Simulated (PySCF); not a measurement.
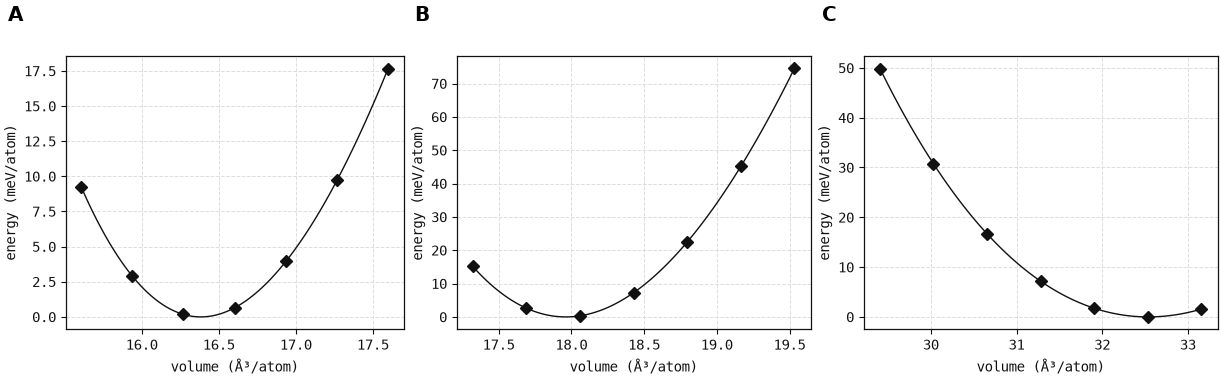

Each panel shows the energy against volume for one of these solids: Al, Fm-3m (No. 225); Nb, Im-3m (No. 229); SnTe, Fm-3m (No. 225).

Calculation (PySCF 2.14.0): periodic DFT in Gaussian orbitals, no spin polarisation; energies at scaled volumes of the given cell, shape and fractions fixed, counted from the fit's minimum, third-order Birch-Murnaghan fit. Level: PBEsol.

Q: Which panel belongs to which solid?

A: A is Al (energy from 0.18 meV/atom to 17.66 meV/atom, V0 16.38 Å³/atom, B0 72.9 GPa); B is Nb (energy from 0.33 meV/atom to 74.54 meV/atom, V0 17.96 Å³/atom, B0 200 GPa); C is SnTe (energy from 0.00 meV/atom to 49.88 meV/atom, V0 32.54 Å³/atom, B0 44.1 GPa).

For Nb, limits of the calculation: coarse k mesh.

Time and hardware: 3 timed runs behind this needed 1.7 to 3.9 min of wall time each, on 4 threads of AMD EPYC 7R43 (Zen 3) or Intel Xeon 6975P-C (Granite Rapids). The hosts were shared with other jobs.
